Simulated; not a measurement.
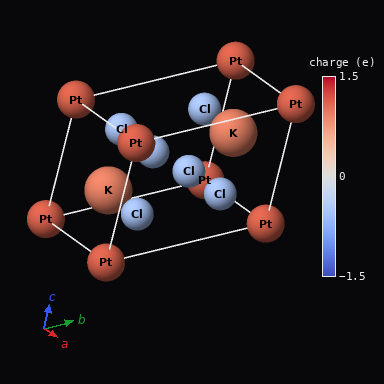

Crystal structure, spheres-only style, seen slightly off an axis. Atoms at the boundary of the simulation cell (the box) are drawn once for each face, edge or corner they touch. The atoms of this K2PtCl6 cell are coloured by their Bader charge.

Run with DFT, PAW plane waves, r2SCAN and these settings: plane waves up to 500 eV, a 5×5×5 sampling of the Brillouin zone, Fermi-Dirac smearing of 0.1 eV, no spin polarisation.

Question: What charges do the elements carry?

Answer: Most positive: Pt; most negative: Cl. Charges: about K +0.9 e; Pt +1.1 e; Cl -0.5 e.

The geometry is that of a measured structure from the Crystallography Open Database, scaled to 97.0 % of the listed volume, without relaxation. It was run through an electronic-structure code as a DFT input.

Time and hardware: the run behind this (9 atoms in its input) took 73 s of wall time on one thread (processor not recorded). The program was a development build.
